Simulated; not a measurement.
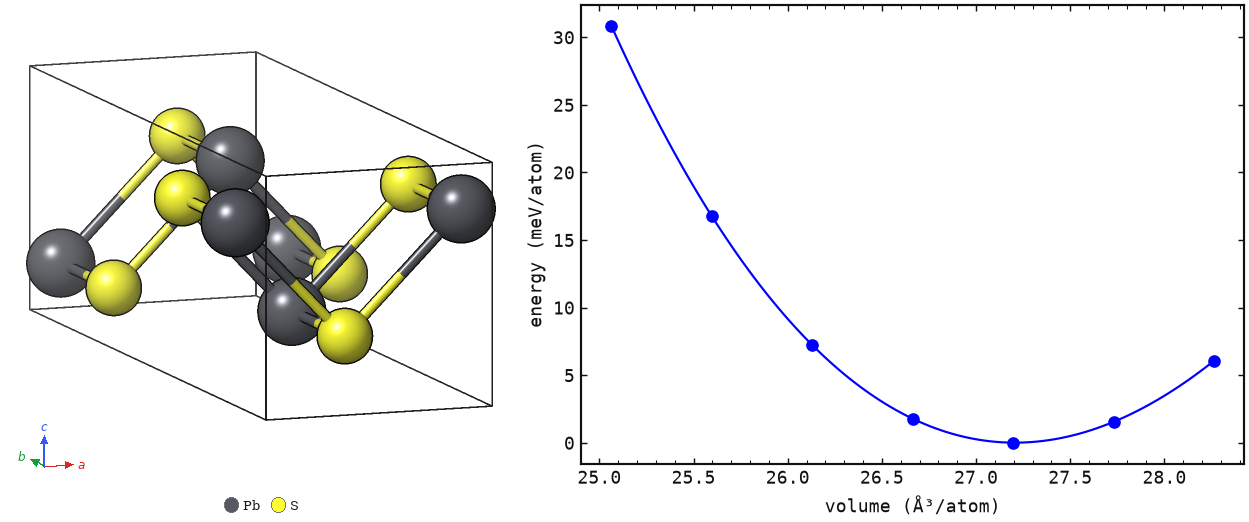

The plot gives the computed energy against volume for PbS, space group Cmcm (No. 63). The conventional cell is drawn beside the plot.

Structure:
```xyz
4
Lattice="2.0800 -5.9913 0.0000 2.0800 5.9913 0.0000 0.0000 0.0000 4.2793" Properties=species:S:1:pos:R:3 pbc="T T T"
Pb    2.0800    4.4268    1.0698
Pb    2.0800   -4.4268    3.2095
S     2.0800    1.7399    1.0698
S     2.0800   -1.7399    3.2095
```

Computed with an electronic-structure code: plane-wave DFT, no spin polarisation; energies at scaled volumes of the given cell, shape and fractions fixed, counted from the fit's minimum, third-order Birch-Murnaghan fit. Level: PBE.

| setting | value |
| --- | --- |
| k mesh | 7×7×6 |
| occupations | Fermi–Dirac |
| smearing width | 0.05 eV |
| potentials | built-in PAW |
| wave cutoff | 420 eV |
| density cutoff | 1680 eV |

This calculation gives: equilibrium volume 27.21 Å³/atom and bulk modulus 50.6 GPa.

Now the level changes from PBE to revPBE. What happens?

The equilibrium volume rises from 27.21 to 27.96 Å³/atom (+2.8 %) and the bulk modulus falls from 50.6 to 46.5 GPa (−8.1 %).

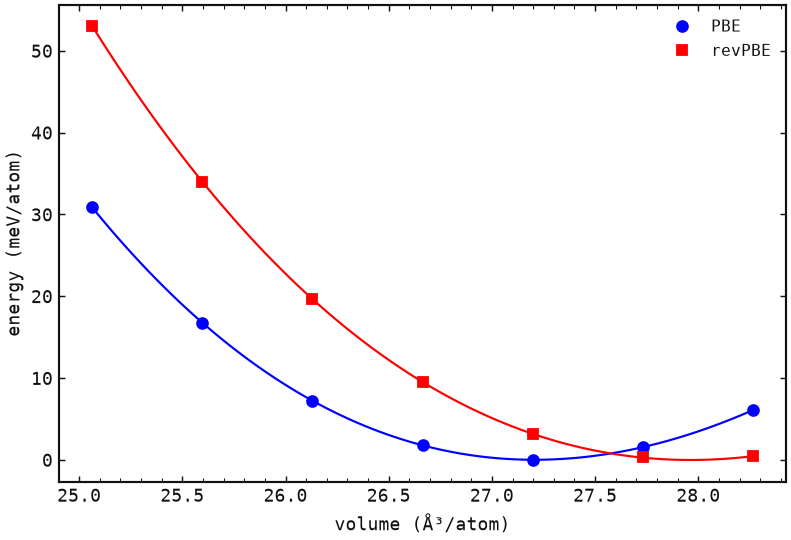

The two results together.

For PBE, limits of the calculation: spin-orbit coupling left out, heavy elements; the atomic fractions, and in a volume scan the shape, are frozen while scaling, which makes layered, chain and framework solids too stiff.

For revPBE, limits of the calculation: the functional was run on potentials made for another functional; spin-orbit coupling left out, heavy elements; the atomic fractions, and in a volume scan the shape, are frozen while scaling, which makes layered, chain and framework solids too stiff.

V0 and the bulk modulus come from third-order Birch–Murnaghan fits.

Wall-clock times with 4 atoms in the input: revPBE single point (7 runs), 4 to 5.9 s each on 2 threads; PBE single point (7 runs), 7.3 to 12 s each on one thread; revPBE equation of state, 31 s on 2 threads; PBE equation of state, 67 s on one thread. They ran on Arm Neoverse V2 or Intel Xeon at 2.3 GHz. This isn't a like-for-like benchmark. The hosts were shared, so the times are rough. The program was a development build.
